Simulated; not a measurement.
**What a change does: single-point calculation on GaN**

System: GaN (P6₃mc, 4 atoms in the cell).
Method of the first run: DFT, revPBE, plane waves, PAW, no spin polarisation.

The structure derives from an entry of the Crystallography Open Database. Text and figures count atoms from 1; the logs count them from 0 in places.

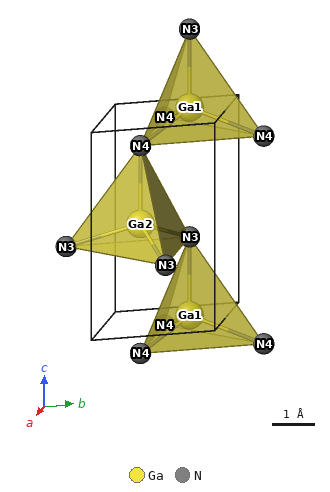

The input geometry (polyhedral view of the cell of the calculation, seen slightly off an axis; polyhedra are completed across the faces of the cell; atoms are numbered from 1 in the order of the input).

## The input, the first run
```yaml
crystal:
  lattice:
    - [3.1859173304, 0.0, 0.0]
    - [-1.5929586652, 2.7590853425, 0.0]
    - [0.0, 0.0, 5.1900669819]
  atoms:
    - { symbol: Ga, position: [0.3333333333, 0.6666666667, -0.000868312] }
    - { symbol: Ga, position: [0.6666666667, 0.3333333333, 0.499131688] }
    - { symbol: "N", position: [0.3333333333, 0.6666666667, 0.375868312] }
    - { symbol: "N", position: [0.6666666667, 0.3333333333, 0.875868312] }
basis:
  precision: f64
kpoints:
  mp_grid: { grid: [12, 12, 6] }
hamiltonian:
  xc: revpbe
scf:
  occupations: { method: gaussian, width: 0.02 }
  eigensolver: { kind: davidson }
output:
  forces: true
  eigenvalues: true
  stress: true
```

Launched with:
```bash
dft run input.yaml --threads 1 --pin off --max-ram 2560MiB --backend cpu --events-out ev --progress --plain --runs-dir out
```

Hardware: 1 thread of AMD EPYC (Zen 5), 64 GiB of memory available, shared host.

## Output, shortened to warnings, some set-up lines, iterations and results (the first run)
```
Basis set: ecut = 420 eV, 893 PW (Γ), exchange–correlation on 48×48×72 points (8 copies of the dense FFT grid, shifted against one another)
Symmetry: 12 space group operations
k-points: 76 of 864 (time reversal used)
Initial density: superposition of atomic densities (neutral atoms: chi_scale 0, normalization atom), corrected by the library's trained network
[...]
SCF iter   1: F=—  HF=-8345.840421 eV  |F-HF|=—  |Δ(HF+E_count)|=         —  Δρ=2.75e-3  dr2=1.60e-3  ethr=1.77e-3  ⟨swp⟩=7.5  Hψ=7522  notcnv=0
SCF iter   2: F=—  HF=-8345.840708 eV  |F-HF|=—  |Δ(HF+E_count)|=   2.87e-4  Δρ=1.34e-3  dr2=3.44e-4  ethr=4.43e-6  ⟨swp⟩=5.2  Hψ=5939  notcnv=0  defer=16
SCF iter   3: F=—  HF=-8345.840764 eV  |F-HF|=—  |Δ(HF+E_count)|=   5.69e-5  Δρ=7.64e-4  dr2=1.28e-4  ethr=9.57e-7  ⟨swp⟩=2.0  Hψ=2978  notcnv=0
SCF iter   4: F=—  HF=-8345.840823 eV  |F-HF|=—  |Δ(HF+E_count)|=   5.86e-5  Δρ=1.42e-4  dr2=6.29e-6  ethr=1.46e-8  ⟨swp⟩=4.0  Hψ=8112  notcnv=0
SCF iter   5: F=—  HF=-8345.840823 eV  |F-HF|=—  |Δ(HF+E_count)|=   7.78e-8  Δρ=7.02e-5  dr2=1.61e-6  ethr=1.25e-8  ⟨swp⟩=3.0  Hψ=3418  notcnv=0
SCF iter   6: F=—  HF=-8345.840825 eV  |F-HF|=—  |Δ(HF+E_count)|=   1.74e-6  Δρ=2.45e-5  dr2=2.56e-7  ethr=3.19e-9  ⟨swp⟩=4.0  Hψ=4701  notcnv=0
SCF iter   7: F=-8345.840825 eV  HF=-8345.840825 eV  |F-HF|=1.19e-8  |Δ(HF+E_count)|=   1.08e-7  Δρ=1.59e-5  dr2=4.56e-8  ethr=5.09e-10  ⟨swp⟩=3.4  Hψ=4377  notcnv=0
SCF 1 converged in 7 iterations: F = -8345.840825 eV  dr2 = 4.56e-8
  Residual-converged pass: ⟨swp⟩=3.0  Hψ=3594  notcnv=0  max |occ|·‖R‖ = 6.4e-6 eV (tolerance 6.7e-6 eV)  dr2=4.81e-8  dr2_onsite=3.22e-8  max |Δocc| = 0.0e0
SCF converged after 7 iterations
Free energy (F): -8345.840825 eV
Harris-Foulkes:  -8345.840825 eV  (|F-HF|=1.19e-8)
Internal energy: -8345.840825 eV  (E = F + TS)
E sigma→0 (E₀):  -8345.840825 eV
Fermi energy:    10.790337 eV
--- Per-component energies (eV) ---
  E_band       = -5.736908
  E_kinetic    = 494.826144
  E_local      = -3901.676105  (includes V_loc(G=0)·N_el)
  E_nonlocal   = 947.568159
  E_hartree    = 1797.232667
  E_xc         = -258.082056
  E_vxc        = -268.371854  (∫ρ·V_xc dr)
  E_paw        = -4250.518205  (= ΣΔE_a)
  E_vpaw       = -872.558960  (= ΣTr[D̂ρ^β])
  E_aug_tail   = 0.000140  (compensation charges beyond the density's cutoff)
  E_ewald      = -3174.985130
  E_core_change = -0.206438  (= ΣΔE_core)
  E_smearing   = -0.000000  (= −TS)
  E_closure    = 0.000000  (closes the sum)
  Σ components = -8345.840825   (vs F -8345.840825, Δ=0.00e0)
--- Forces (eV/Å), atoms counted from 1 ---
  atom   1  Ga    -0.00000000    -0.00000000     0.00450095
  atom   2  Ga     0.00000000     0.00000000     0.00450095
  atom   3  N     -0.00000000    -0.00000000    -0.00453377
  atom   4  N      0.00000000     0.00000000    -0.00453377
  max |Σ_I F_I| component: 6.56e-5 eV/Å
--- Stress (GPa, compression-positive) ---
        8.693652       0.000000       0.000000
       -0.000000       8.693652       0.000000
        0.000000       0.000000       8.577203
  P = ⅓ Tr σ = 8.6548 GPa (86.548 kbar)
```

For the second run the input was changed thus:
```diff
-    - [3.1859173304, 0.0, 0.0]
-    - [-1.5929586652, 2.7590853425, 0.0]
-    - [0.0, 0.0, 5.1900669819]
+    - [3.3222734458, 0.0, 0.0]
+    - [-1.6611367229, 2.8771732024, 0.0]
+    - [0.0, 0.0, 5.4124284525]
-    - { symbol: Ga, position: [0.3333333333, 0.6666666667, -0.000868312] }
-    - { symbol: Ga, position: [0.6666666667, 0.3333333333, 0.499131688] }
-    - { symbol: "N", position: [0.3333333333, 0.6666666667, 0.375868312] }
-    - { symbol: "N", position: [0.6666666667, 0.3333333333, 0.875868312] }
-basis:
-  precision: f64
+    - { symbol: Ga, position: [0.3333333333, 0.6666666667, -0.000908747] }
+    - { symbol: Ga, position: [0.6666666667, 0.3333333333, 0.499091253] }
+    - { symbol: "N", position: [0.3333333333, 0.6666666667, 0.375908747] }
+    - { symbol: "N", position: [0.6666666667, 0.3333333333, 0.875908747] }
-  mp_grid: { grid: [12, 12, 6] }
+  mp_grid: { grid: [15, 15, 8] }
-  eigensolver: { kind: davidson }
```

What does this change do to the results?

With the same functional and potentials, the second run lies 20.7 meV per atom higher (other lines of the input change too). The gap on the mesh goes from 1.94 to 1.12 eV. The pressure goes from 8.65 to −10.76 GPa. The volume per atom goes from 11.41 to 12.93 Å³. The number of SCF iterations is the same. The irreducible k-points go from 76 to 135. The plane waves at Γ go from 893 to 1015.

## Output, shortened to warnings, some set-up lines, iterations and results (the second run)
```
Basis set: ecut = 420 eV, 1015 PW (Γ), exchange–correlation on 48×48×80 points (8 copies of the dense FFT grid, shifted against one another)
Symmetry: 12 space group operations
k-points: 135 of 1800 (time reversal used)
Initial density: superposition of atomic densities (neutral atoms: chi_scale 0, normalization atom), corrected by the library's trained network
[...]
SCF iter   1: F=—  HF=-8345.757672 eV  |F-HF|=—  |Δ(HF+E_count)|=         —  Δρ=2.45e-3  dr2=1.33e-3  ethr=1.77e-3  ⟨swp⟩=5.3  Hψ=12106  notcnv=0
SCF iter   2: F=—  HF=-8345.757813 eV  |F-HF|=—  |Δ(HF+E_count)|=   1.42e-4  Δρ=1.08e-3  dr2=3.95e-4  ethr=3.68e-6  ⟨swp⟩=2.0  Hψ=7008  notcnv=0
SCF iter   3: F=—  HF=-8345.757843 eV  |F-HF|=—  |Δ(HF+E_count)|=   2.95e-5  Δρ=6.63e-4  dr2=1.24e-4  ethr=1.10e-6  ⟨swp⟩=2.0  Hψ=5256  notcnv=0
SCF iter   4: F=—  HF=-8345.757892 eV  |F-HF|=—  |Δ(HF+E_count)|=   4.87e-5  Δρ=1.13e-4  dr2=7.91e-6  ethr=3.44e-7  ⟨swp⟩=2.9  Hψ=5603  notcnv=0
SCF iter   5: F=—  HF=-8345.757897 eV  |F-HF|=—  |Δ(HF+E_count)|=   5.01e-6  Δρ=5.41e-5  dr2=1.35e-6  ethr=2.20e-8  ⟨swp⟩=2.0  Hψ=3993  notcnv=0
SCF iter   6: F=—  HF=-8345.757900 eV  |F-HF|=—  |Δ(HF+E_count)|=   2.87e-6  Δρ=1.24e-5  dr2=1.06e-7  ethr=3.76e-9  ⟨swp⟩=2.0  Hψ=4465  notcnv=0
SCF iter   7: F=-8345.757900 eV  HF=-8345.757900 eV  |F-HF|=6.32e-9  |Δ(HF+E_count)|=   2.26e-7  Δρ=2.78e-6  dr2=4.25e-9  ethr=2.78e-10  ⟨swp⟩=5.0  Hψ=12442  notcnv=0
SCF 1 converged in 7 iterations: F = -8345.757900 eV  dr2 = 4.25e-9
SCF converged after 7 iterations
Free energy (F): -8345.757900 eV
Harris-Foulkes:  -8345.757900 eV  (|F-HF|=6.32e-9)
Internal energy: -8345.757900 eV  (E = F + TS)
E sigma→0 (E₀):  -8345.757900 eV
Fermi energy:    8.587876 eV
--- Per-component energies (eV) ---
  E_band       = -64.176046
  E_kinetic    = 485.039120
  E_local      = -4096.342547  (includes V_loc(G=0)·N_el)
  E_nonlocal   = 947.002215
  E_hartree    = 1868.927980
  E_xc         = -254.553699
  E_vxc        = -263.570442  (∫ρ·V_xc dr)
  E_paw        = -4250.995633  (= ΣΔE_a)
  E_vpaw       = -874.158485  (= ΣTr[D̂ρ^β])
  E_aug_tail   = -0.000118  (compensation charges beyond the density's cutoff)
  E_ewald      = -3044.628780
  E_core_change = -0.206438  (= ΣΔE_core)
  E_smearing   = -0.000000  (= −TS)
  E_closure    = -0.000000  (closes the sum)
  Σ components = -8345.757900   (vs F -8345.757900, Δ=0.00e0)
--- Forces (eV/Å), atoms counted from 1 ---
  atom   1  Ga     0.00000000     0.00000000    -0.01096974
  atom   2  Ga     0.00000000    -0.00000000    -0.01096974
  atom   3  N     -0.00000000     0.00000000     0.01096954
  atom   4  N     -0.00000000    -0.00000000     0.01096954
  max |Σ_I F_I| component: 3.93e-7 eV/Å
--- Stress (GPa, compression-positive) ---
      -10.772539       0.000000      -0.000000
        0.000000     -10.772539       0.000000
       -0.000000       0.000000     -10.720718
  P = ⅓ Tr σ = -10.7553 GPa (-107.553 kbar)
```

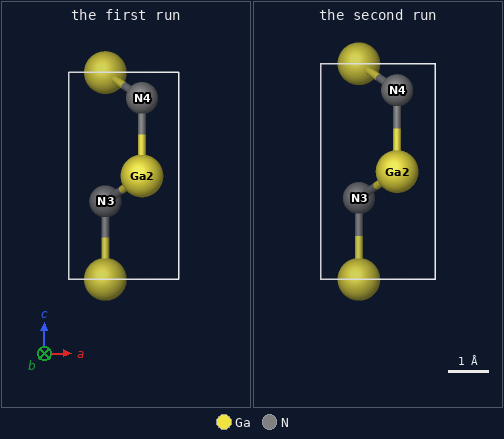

The two input geometries at one scale (ball-and-stick view of the cell of the calculation, along the b axis). No atom moves by more than 0.005 Å relative to the cell. The drawn cell changes as follows: a = b 3.186 → 3.322 Å (+4.3 %), c 5.190 → 5.412 Å (+4.3 %); the volume changes by +13.4 %. Among the contacts that change: Ga–N 1.955 → 2.039 Å.

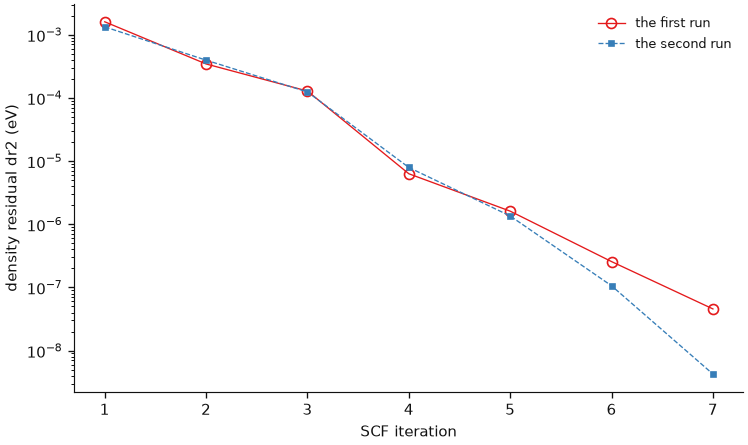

Convergence of the two runs: density residual dr2 against the SCF iteration. The first run takes 7 iterations in all, and the second run takes 7.

## The two runs side by side

| quantity | the first run | the second run |
| --- | --- | --- |
| outcome | converged | converged |
| free energy per atom (eV) | −2086.4602 | −2086.4395 |
| gap on the mesh (eV) | 1.94 | 1.12 |
| pressure (GPa) | 8.65 | −10.76 |
| volume per atom (Å³) | 11.41 | 12.93 |
| largest force (eV/Å) | 0.005 | 0.011 |
| SCF iterations | 7 | 7 |
| irreducible k-points | 76 | 135 |
| plane waves at Γ | 893 | 1015 |
| wall time (shared host) | 3.6 s | 3.6 s |

For the first run: The cell is under a pressure of 8.7 GPa at this level, so it is not at its volume of zero pressure. For the second run: The cell is under a tension of 10.8 GPa at this level, so it is not at its volume of zero pressure.
